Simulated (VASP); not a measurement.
## WS₂: single-point calculation at one volume of an equation of state (part 1 of 2)

WS₂ (P6₃/mmc, 6 atoms in the cell), computed with Kohn-Sham DFT of a periodic cell, PBE with D3(BJ), VASP PAW PBE potentials, recommended, no spin polarisation (VASP 6.6.1).

The structure derives from an entry of the Crystallography Open Database.

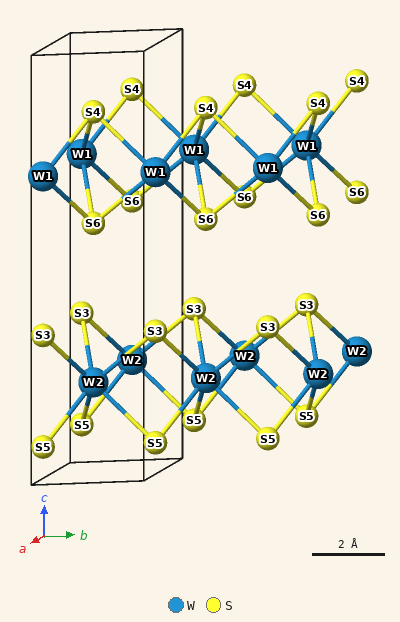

*The structure as given in the input (ball-and-stick view of the cell of the calculation, repeated 2 × 3 × 1, seen slightly off an axis; atoms are numbered from 1 in the order of the input).*

Near neighbours in the crystal (not all of them lie inside the picture): W has 6 S at 2.42 Å; S has 3 W at 2.42 Å.

Key numbers:

- outcome: converged
- space group (tolerance 0.01 Å): P6₃/mmc (194)
- electrons treated: 52
- free energy: −49.7782 eV
- dispersion energy: −2.5578 eV
- Fermi energy: 7.680 eV
- gap on the k-point mesh: 1.08 eV
- pressure: −3.29 GPa
- largest force (length of the vector): 0.338 eV/Å
- hardware: 2 threads of Intel Xeon (Granite Rapids), 64 GiB of memory available, shared host

Spin–orbit coupling is left out, which matters for W.

INCAR:
```
SYSTEM = WS2
PREC = Accurate ; ENCUT = 520
EDIFF = 1E-6 ; ISMEAR = 0
SIGMA = 0.02 ; LREAL = .FALSE.
LASPH = .TRUE. ; NELM = 60
ALGO = Fast ; ISIF = 2
LWAVE = .FALSE. ; LCHARG = .FALSE.
GGA = PE ; IVDW = 12
KPAR = 2
```

KPOINTS:
```
Automatic mesh
0
G
  8 8 4
  0 0 0
```

POSCAR:
```
WS2                                     
1.0
    3.1755291997      0.0000000000     -0.0000000000
   -1.5877645998      2.7500889573      0.0000000000
   -0.0000000000     -0.0000000000     12.2144801643
  W               S             
     2     4
Direct
     0.6666666667000030    0.3333333332999970    0.7500000000000000
     0.3333333332999970    0.6666666667000030    0.2500000000000000
     0.6666666667000030    0.3333333332999970    0.3797774032421020
     0.3333333332999970    0.6666666667000030    0.8797774032421019
     0.6666666667000030    0.3333333332999970    0.1202225967578981
     0.3333333332999970    0.6666666667000030    0.6202225967578981
```

Command:
```bash
cat potpaw_PBE.64/W_sv/POTCAR potpaw_PBE.64/S/POTCAR > POTCAR
mpirun -np 2 vasp_std > vasp.out
```

OSZICAR:
```
N       E                     dE             d eps       ncg     rms          rms(c)
DAV:   1     0.517531966738E+03    0.51753E+03   -0.28610E+04  2068   0.167E+03
DAV:   2    -0.162782876754E+02   -0.53381E+03   -0.52269E+03  2194   0.450E+02
DAV:   3    -0.491360816124E+02   -0.32858E+02   -0.32626E+02  2347   0.101E+02
DAV:   4    -0.499726335616E+02   -0.83655E+00   -0.83426E+00  2315   0.166E+01
DAV:   5    -0.499939166850E+02   -0.21283E-01   -0.21275E-01  2349   0.270E+00    0.367E+01
RMM:   6    -0.474118564352E+02    0.25821E+01   -0.13243E+01  2406   0.162E+01    0.146E+01
RMM:   7    -0.471852857973E+02    0.22657E+00   -0.19088E+00  2367   0.600E+00    0.632E+00
RMM:   8    -0.472325942421E+02   -0.47308E-01   -0.75303E-01  2419   0.352E+00    0.138E+00
RMM:   9    -0.472235659280E+02    0.90283E-02   -0.21173E-01  2308   0.190E+00    0.992E-01
RMM:  10    -0.472198786423E+02    0.36873E-02   -0.35500E-02  2449   0.892E-01    0.170E-01
RMM:  11    -0.472204223151E+02   -0.54367E-03   -0.10382E-02  2691   0.437E-01    0.887E-02
RMM:  12    -0.472204227948E+02   -0.47972E-06   -0.18497E-03  2682   0.202E-01    0.682E-02
RMM:  13    -0.472204456736E+02   -0.22879E-04   -0.38285E-04  2687   0.817E-02    0.209E-02
RMM:  14    -0.472204522607E+02   -0.65871E-05   -0.88017E-05  2560   0.350E-02    0.168E-02
RMM:  15    -0.472204543349E+02   -0.20742E-05   -0.29451E-05  2222   0.209E-02    0.852E-03
RMM:  16    -0.472204539288E+02    0.40604E-06   -0.10709E-05  2135   0.119E-02    0.551E-03
RMM:  17    -0.472204541356E+02   -0.20679E-06   -0.24572E-06  1466   0.562E-03
   1 F= -.49778226E+02 E0= -.49778226E+02  d E =-.820294E-56
```

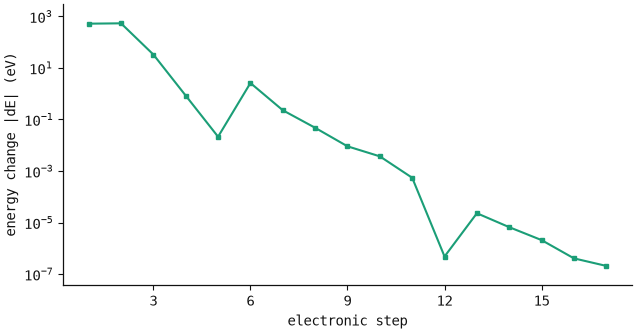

*Convergence of the self-consistent field: energy change |dE| against the electronic step.*

It takes 17 electronic steps. The density is held fixed in the first few steps, and dE rises again when its update begins.

Parts of OUTCAR:
```
SYSTEM = WS2
   PREC = Accurate
   ENCUT = 520
   EDIFF = 1E-6
   ISMEAR = 0
   LREAL = .FALSE.
   LASPH = .TRUE.
   NELM = 60
   ISIF = 2
   GGA = PE
   IVDW = 12
 IVDW          = 12
 VDW_S6        =  1.00000000  s6, scaling of the dipole-dipole dispersion
 VDW_S8        =  0.78750002  s8, scaling of the dipole-quadrupole dispersion
 VDW_A1        =  0.42890000  a1, scaling of the critical radii
 VDW_A2        =  4.44070005  a2, offset of the critical radii
 VDW_RADIUS    = 50.20216178  two-body interaction cutoff (in Angstroms)
 VDW_CNRADIUS  = 21.16708996  CN, coordination number cutoff (in Angstroms)

 ion  position               nearest neighbor table
   1  0.667  0.333  0.750-   4 2.42   6 2.42   4 2.42   6 2.42   4 2.42   6 2.42
   2  0.333  0.667  0.250-   3 2.42   5 2.42   3 2.42   5 2.42   3 2.42   5 2.42
   3  0.667  0.333  0.380-   2 2.42   2 2.42   2 2.42
   4  0.333  0.667  0.880-   1 2.42   1 2.42   1 2.42
   5  0.667  0.333  0.120-   2 2.42   2 2.42   2 2.42
   6  0.333  0.667  0.620-   1 2.42   1 2.42   1 2.42

  LATTYP: Found a hexagonal cell.
 ALAT       =     3.1755291997
 C/A-ratio  =     3.8464392535

  Lattice vectors:

 A1 = (   3.1755291997,   0.0000000000,   0.0000000000)
 A2 = (  -1.5877645998,   2.7500889573,   0.0000000000)
 A3 = (   0.0000000000,   0.0000000000,  12.2144801643)

Analysis of symmetry for initial positions (statically):
=====================================================================
 Subroutine PRICEL returns:
 Original cell was already a primitive cell.

 Routine SETGRP: Setting up the symmetry group for a
 hexagonal supercell.

 Subroutine GETGRP returns: Found 24 space group operations
 (whereof 12 operations were pure point group operations)
 out of a pool of 24 trial point group operations.

The static configuration has the point symmetry D_3d.
 The point group associated with its full space group is D_6h.

Analysis of symmetry for dynamics (positions and initial velocities):
=====================================================================
 Subroutine PRICEL returns:
 Original cell was already a primitive cell.

 Routine SETGRP: Setting up the symmetry group for a
 hexagonal supercell.

 Subroutine GETGRP returns: Found 24 space group operations
 (whereof 12 operations were pure point group operations)
 out of a pool of 24 trial point group operations.

The dynamic configuration has the point symmetry D_3d.
 The point group associated with its full space group is D_6h.

 Subroutine INISYM returns: Found 24 space group operations
 (whereof 12 operations are pure point group operations),
 and found     1 'primitive' translations

----------------------------------------------------------------------------------------

                                     Primitive cell

  volume of cell :     106.6689

  direct lattice vectors                    reciprocal lattice vectors
     3.175529200  0.000000000  0.000000000     0.314908142  0.181812301  0.000000000
    -1.587764600  2.750088957  0.000000000     0.000000000  0.363624601  0.000000000
     0.000000000  0.000000000 12.214480164     0.000000000  0.000000000  0.081870042

  length of vectors
     3.175529200  3.175529200 12.214480164     0.363624601  0.363624601  0.081870042

  position of ions in fractional coordinates (direct lattice)
     0.666666667  0.333333333  0.750000000
     0.333333333  0.666666667  0.250000000
     0.666666667  0.333333333  0.379777403
     0.333333333  0.666666667  0.879777403
     0.666666667  0.333333333  0.120222597
     0.333333333  0.666666667  0.620222597

  ion indices of the primitive-cell ions
   primitive index   ion index
                 1           1
                 2           2
                 3           3
                 4           4
                 5           5
                 6           6

----------------------------------------------------------------------------------------

 KPOINTS: Automatic mesh

Automatic generation of k-mesh.
 Grid dimensions read from file:
 generate k-points for:    8    8    4

 Generating k-lattice:

  Cartesian coordinates                     Fractional coordinates (reciprocal lattice)
     0.039363518  0.022726538  0.000000000     0.125000000 -0.000000000  0.000000000
     0.000000000  0.045453075  0.000000000     0.000000000  0.125000000  0.000000000
     0.000000000  0.000000000  0.020467510     0.000000000  0.000000000  0.250000000

  Length of vectors
     0.045453075  0.045453075  0.020467510

  Shift w.r.t. Gamma in fractional coordinates (k-lattice)
     0.000000000  0.000000000  0.000000000

 Subroutine IBZKPT returns following result:
 ===========================================

 Found     30 irreducible k-points:

 Following reciprocal coordinates:
            Coordinates               Weight
  0.000000  0.000000  0.000000      1.000000
  0.125000  0.000000  0.000000      6.000000
  0.250000  0.000000  0.000000      6.000000
  0.375000  0.000000  0.000000      6.000000
  0.500000  0.000000  0.000000      3.000000
  0.125000  0.125000  0.000000      6.000000
  0.250000  0.125000  0.000000     12.000000
  0.375000  0.125000  0.000000     12.000000
  0.250000  0.250000  0.000000      6.000000
  0.375000  0.250000  0.000000      6.000000
  0.000000  0.000000  0.250000      2.000000
  0.125000  0.000000  0.250000     12.000000
  0.250000  0.000000  0.250000     12.000000
  0.375000  0.000000  0.250000     12.000000
  0.500000  0.000000  0.250000      6.000000
  0.125000  0.125000  0.250000     12.000000
  0.250000  0.125000  0.250000     24.000000
  0.375000  0.125000  0.250000     24.000000
  0.250000  0.250000  0.250000     12.000000
  0.375000  0.250000  0.250000     12.000000
  0.000000  0.000000  0.500000      1.000000
  0.125000  0.000000  0.500000      6.000000
  0.250000  0.000000  0.500000      6.000000
  0.375000  0.000000  0.500000      6.000000
 [... further k-points ...]
   k-points           NKPTS =     30   k-points in BZ     NKDIM =     30   number of bands    NBANDS=     31
   number of dos      NEDOS =    301   number of ions     NIONS =      6
   total plane-waves  NPLWV =  55296
   dimension x,y,z NGX =    24 NGY =   24 NGZ =   96
   dimension x,y,z NGXF=    48 NGYF=   48 NGZF=  192
   ions per type =               2   4
   NGX,Y,Z   is equivalent  to a cutoff of  12.56, 12.56, 13.07 a.u.
   NGXF,Y,Z  is equivalent  to a cutoff of  25.13, 25.13, 26.13 a.u.
 SYSTEM =  WS2
   PREC   = accura    normal or accurate (medium, high low for compatibility)
   ISTART =      0    job   : 0-new  1-cont  2-samecut
   ICHARG =      2    charge: 1-file 2-atom 10-const
   ISPIN  =      1    spin polarized calculation?
   LNONCOLLINEAR =      F non collinear calculations
   LSORBIT =      F    spin-orbit coupling
   LASPH  =      T    aspherical Exc in radial PAW
   ENCUT  =  520.0 eV  38.22 Ry    6.18 a.u.   5.90  5.90 22.71*2*pi/ulx,y,z
   NELM   =     60;   NELMIN=  2; NELMDL= -5     # of ELM steps
   EDIFF  = 0.1E-05   stopping-criterion for ELM
   LREAL  =      F    real-space projection
   EDIFFG = 0.1E-04   stopping-criterion for IOM
   NSW    =      0    number of steps for IOM
   IBRION =     -1    ionic relax: 0-MD 1-quasi-New 2-CG
   NFREE  =      0    steps in history (QN), initial steepest desc. (CG)
   ISIF   =      2    stress and relaxation
   ISYM   =      2    0-nonsym 1-usesym 2-fastsym
   POTIM  = 0.5000    time-step for ionic-motion
   TEBEG  =    0.0;   TEEND  =   0.0 temperature during run
   PSTRESS=    0.0 pullay stress
   NELECT =      52.0000    total number of electrons
   NUPDOWN=      -1.0000    fix difference up-down
   EMIN   =  10.00;   EMAX   =-10.00  energy-range for DOS
   EFERMI =   0.00;   METHOD = LEGACY
   ISMEAR =     0;   SIGMA  =   0.02  broadening in eV -4-tet -1-fermi 0-gaus
   EFERMI_NEDOS =   21; number of points for ismear=-14 and -15
   IALGO  =     68    algorithm
   IMIX   =      4    mixing-type and parameters
     AMIX     =   0.40;   BMIX     =  1.00
     AMIX_MAG =   1.60;   BMIX_MAG =  1.00
  volume/ion in A,a.u.               =      17.78       119.97
  Fermi-wavevector in a.u.,A,eV,Ry     =   1.288437  2.434794 22.586637  1.660071
  Thomas-Fermi vector in A             =   2.420391
   LORBIT       =      0    0 simple, 1 ext, 2 COOP (PROOUT), +10 PAW based schemes
   GGA     = PE    functional components
   LHFCALC =     F    Hartree Fock is set to
   AEXX    =    0.0000 exact exchange contribution
   IVDW    =    12    specifies the selected vdW correction
   LEPSILON=     F    determine dielectric tensor
   LRPA    =     F    only Hartree local field effects (RPA)
 non-spin polarized calculation
 RMM-DIIS sequential band-by-band and
 Gauss-broadening in eV      SIGMA  =   0.02
  energy-cutoff  :      520.00
  volume of cell :      106.67
 maximum number of plane-waves:      2894
```
